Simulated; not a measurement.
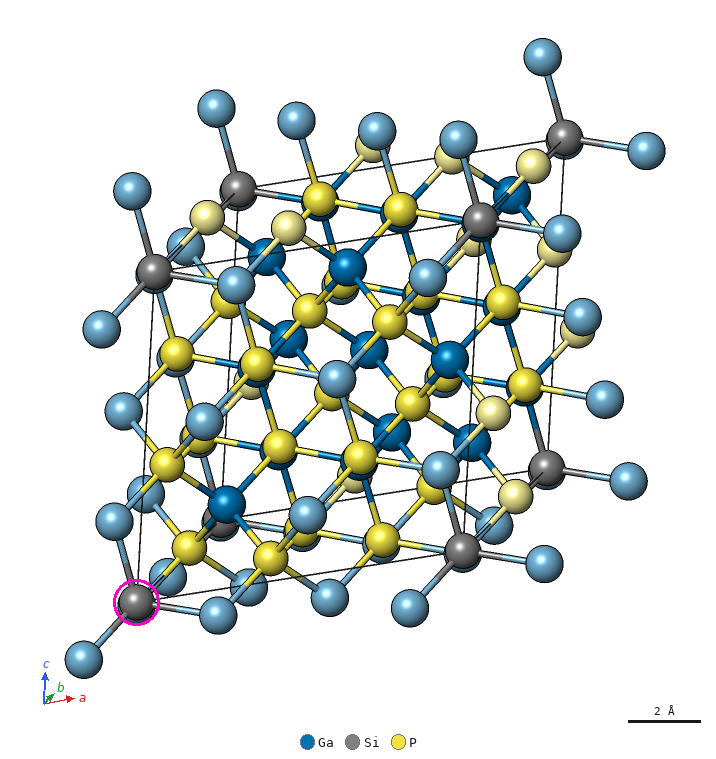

This ball-and-stick model is shown slightly off an axis. Lines trace the edges of the simulation cell. Periodic images bonded to atoms of the box are shown as well, in fainter colours.

Unit-cell dimensions: a = 9.277 Å, b = 9.277 Å, c = 9.277 Å, α = 77.73°, β = 77.73°, γ = 77.73°.

The bonds drawn are Ga–P up to 2.98 Å, Ga–Si up to 3.03 Å (cut-off distances).

The composition is Ga₁₈SiP₁₇.

Question: What are the neighbours of P?

Answer: Each P has four Ga in a tetrahedral arrangement at about 2.4 Å.

Question: Describe the circled atom and its bonds.

Answer: It is the only silicon atom in the cell, bonded to four Ga in a tetrahedral arrangement at about 2.4 Å.

Question: Does the bonding give isolated units, chains, sheets or a framework?

Answer: The bonds build a three-dimensional framework.

The structure was taken from a structure listed in the Materials Project, repeated into a supercell with a point defect put in. The atoms were relaxed in a fixed cell with the program, DFT PBE, scalar-relativistic, plane waves, PAW.

Cost: the PBE relaxation behind this (36 atoms in its input) took 2.3 min of wall time on 4 threads of Intel Xeon Platinum 8259CL (Skylake/Cascade Lake), with a peak memory of 2.9 GiB. The host was shared, and the program was a development build.
